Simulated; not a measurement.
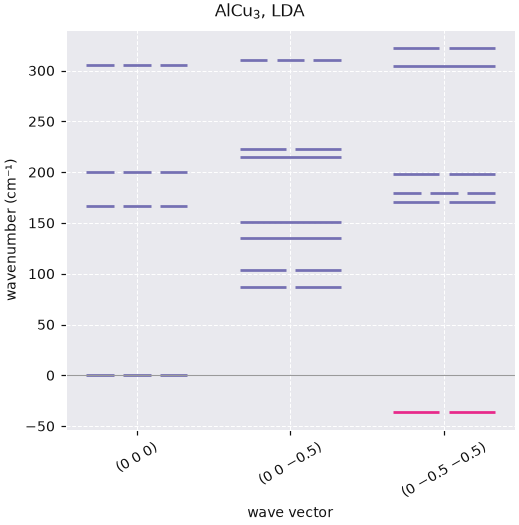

Plotted: phonon frequencies at several wave vectors (in fractions of the reciprocal vectors of the given cell) for AlCu₃, space group Fm-3m (No. 225). Imaginary frequencies are drawn as negative.

The given structure:
```xyz
4
Lattice="0.0000 2.8500 2.8500 2.8500 0.0000 2.8500 2.8500 2.8500 0.0000" Properties=species:S:1:pos:R:3 pbc="T T T"
Al    0.0000    0.0000    0.0000
Cu    2.8500    2.8500    2.8500
Cu    1.4250    1.4250    1.4250
Cu    4.2750    4.2750    4.2750
```

Computed with an electronic-structure code: harmonic phonon frequencies at the irreducible points of a q mesh with atoms at rest in the given cell, q in fractions of the reciprocal cell vectors, no long-range term at q = 0, imaginary frequencies are negative, the first points where there are many; plane waves with PAW datasets. Level: LDA, no spin polarisation.

- wave cutoff: 420 eV
- k mesh: 12×12×12
- occupations: Fermi–Dirac
- smearing width: 0.15 eV
- pressure: 0 GPa
- phonon method: linear response
- q mesh: 2×2×2

Question: Is the structure dynamically stable by these modes?

Answer: Imaginary modes appear at (0 −0.5 −0.5), the softest at 35.9i cm⁻¹, so the structure is dynamically unstable.

Question: What is the highest frequency?

Answer: The highest mode among the wave vectors computed lies at 322.2 cm⁻¹, at (0 −0.5 −0.5).

Keep in mind: metal sensitive to the k mesh; phonon interpolation lacks quadrupole term; vibrations at or below zero.

Time and hardware: the LDA phonon run behind this took 5.9 min of wall time on 2 threads of virtual AMD Turin (Zen 5), with a peak memory of 2.2 GiB. The command was `dft run input.yaml --threads 2 --pin off --max-ram 6144MiB --backend cpu --events-out ev --progress --plain --runs-dir out`. The host was shared, so the time is rough. The program was a development build.
